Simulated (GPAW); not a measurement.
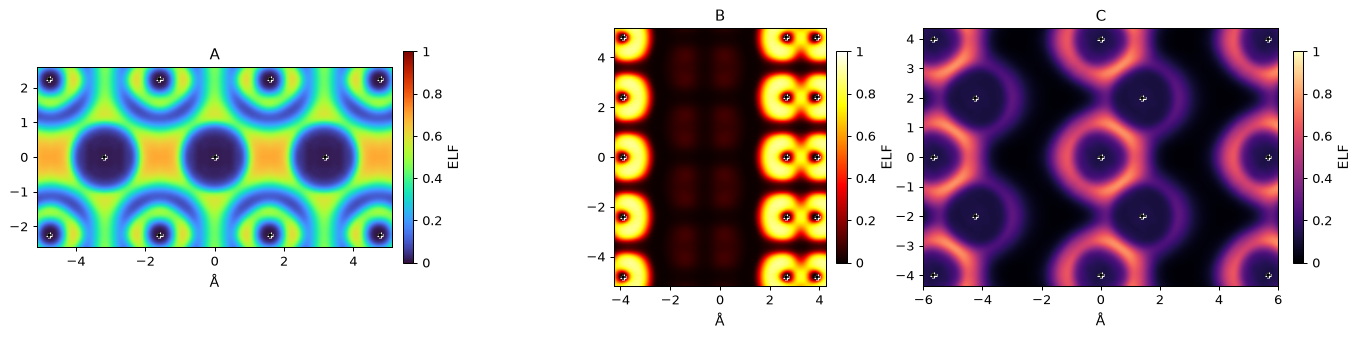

The ELF of 3 systems, each on a plane through atoms (crosses mark nuclei in the plane).

The calculation used Kohn-Sham DFT of a periodic cell, PBE, GPAW PAW data sets (gpaw-data 1.2.1) in GPAW.

System 1: TiAl, the (011) plane of the conventional cell. Space group Pm-3m; a cell that goes back to a database of computed crystals (as listed there, or changed since), not necessarily the ambient phase.

```
Ti Al
1.0
     3.17906    0.00000    0.00000
     0.00000    3.17906    0.00000
     0.00000    0.00000    3.17906
Ti Al
1 1
Direct
  0.00000 0.00000 0.00000
  0.50000 0.50000 0.50000
```

System 2: O, the (110) plane of the conventional cell. Space group Fmmm; a cell that goes back to a database of computed crystals (as listed there, or changed since), not necessarily the ambient phase; not relaxed (largest force 1.2 eV/Å); computed pressure about −2 GPa in this cell.

System 3: GaAs, the (110) plane of the conventional cell. Space group F-43m; computed pressure about 4 GPa in this cell.

```
As Ga
1.0
     5.65370    0.00000    0.00000
     0.00000    0.00000   -5.65370
     0.00000    5.65370    0.00000
As Ga
4 4
Direct
  0.75000 0.75000 0.25000
  0.25000 0.75000 0.75000
  0.25000 0.25000 0.25000
  0.75000 0.25000 0.75000
  0.50000 0.50000 0.00000
  0.00000 0.50000 0.50000
  0.00000 0.00000 0.00000
  0.50000 0.00000 0.50000
```

Match each panel to its system.

Answer. Panel A is system 1, TiAl: the plane holds Ti and Al. Ti–Al (2.75 Å): the ELF is about 0.25 at the midpoint (no shared electron pair shows on this line). Panel B is system 2, O: the plane holds O. O–O (1.23 Å): the ELF peaks at about 0.80 between the atoms (inside overlapping PAW spheres, so only a guide): localised, covalent bonding. Panel C is system 3, GaAs: the plane holds As and Ga. Ga–As (2.45 Å): the ELF peaks at about 0.75 between the atoms, as expected for localised, covalent bonding.

Timing: 3 timed runs behind this (PBE single point; inputs of 2 atoms) needed 4.8 s to 2.6 min of wall time each, on one thread of various AMD EPYC, Arm Neoverse and Intel Xeon processors. The hosts were shared, so the times are rough.
